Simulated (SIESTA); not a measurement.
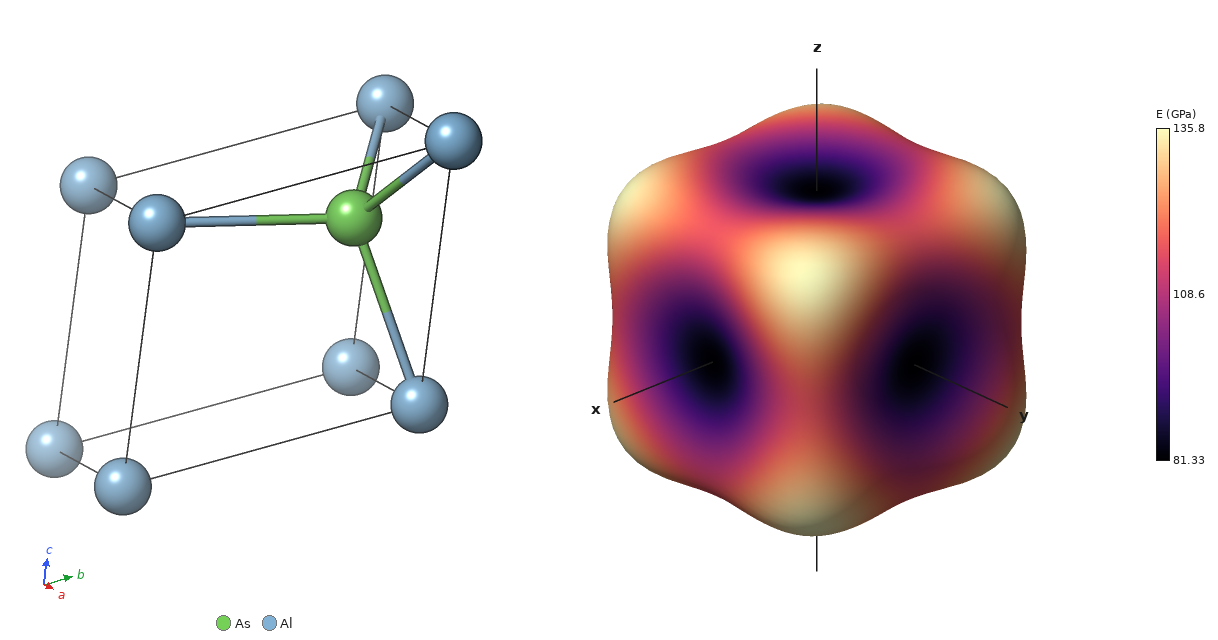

**Figure.** Young's modulus as a surface whose radius and colour give its value in each direction for AlAs, space group F-43m (No. 216). The cell is drawn beside the plot.

Over all directions E runs from 81 to 136 GPa, a ratio of 1.67. E is 81 GPa along x, y and z alike, and 136 GPa along the body diagonal x + y + z. The Hill averages are K = 75 GPa and G = 44 GPa; K/G = 1.70.

Method: DFT in numerical atomic orbitals with pseudopotentials, no spin polarisation; elastic constants in Voigt order on the axes of the given cell (SIESTA 5.4.2). Level: LDA.

- k mesh: 6×6×6
- occupations: Fermi–Dirac
- smearing width: 0.05 eV
- potentials: PseudoDojo 0.4 standard NC
- program settings: basis DZP, mesh cutoff 500 Ry

Starting cell:
```
CELL_PARAMETERS angstrom
0.00000 2.83040 2.83040
2.83040 0.00000 2.83040
2.83040 2.83040 0.00000
ATOMIC_POSITIONS crystal
As 0.75000 0.75000 0.75000
Al 0.00000 0.00000 0.00000
```

Time and hardware: the LDA elastic-constant run behind this (2 atoms in its input) needed 13 min of wall time on one thread of Arm Neoverse V1. The host was shared with other jobs.
